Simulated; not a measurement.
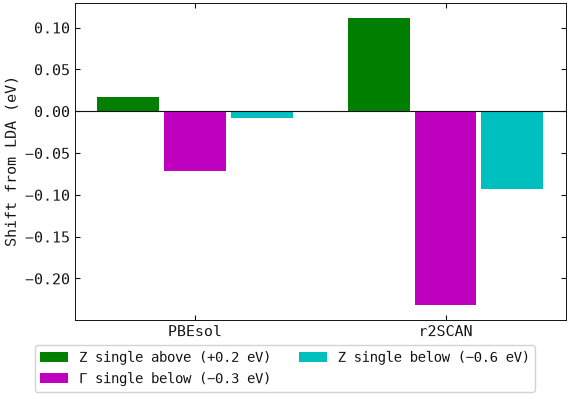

Levels near the Fermi level of TiNi, space group Pmma, 4 atoms in the cell (a = 4.09 Å, b = 2.86 Å, c = 4.59 Å, α = 90.00°, β = 90.00°, γ = 90.00°), a metal, by three methods on one cell, as shifts from LDA. Each level is counted from the Fermi level of its run and named by k point, degeneracy (spin aside) and side; the legend gives its LDA energy. In reduced coordinates of the cell that was run, Z is (0, 0, −0.5). The cell is at −9 GPa in LDA.

Question: Which method departs most from LDA, and how?

Answer: r2SCAN: it moves Z single above by +0.11 eV, Γ single below by −0.23 eV and Z single below by −0.09 eV. At these levels the other method stays within 0.07 eV of LDA.

```csv
method,Z single above (eV),Γ single below (eV),Z single below (eV)
LDA,0.17,−0.26,−0.64
PBEsol,0.18,−0.33,−0.65
r2SCAN,0.28,−0.49,−0.73
```

Settings. LDA: all-electron LAPW, 7×9×6 k mesh, Fermi-Dirac smearing of 0.05 eV. PBEsol: all-electron LAPW, 7×9×6 k mesh, Fermi-Dirac smearing of 0.05 eV. r2SCAN: all-electron LAPW, 7×9×6 k mesh, Fermi-Dirac smearing of 0.05 eV. No run carries moments or holds spin-orbit coupling.

The cell comes from a database of computed structures, and whether it is the stable form of this composition wasn't checked. The Fermi levels are those of this mesh and smearing.

Wall time of the runs with 4 atoms in the input: PBEsol band structure, 25 s; LDA band structure, 26 s; r2SCAN band structure, 45 s. They ran on 4 threads of Intel Xeon 6975P-C (Granite Rapids). The times give a sense of scale, and aren't a controlled comparison. The hosts were shared, and the program was a development build.
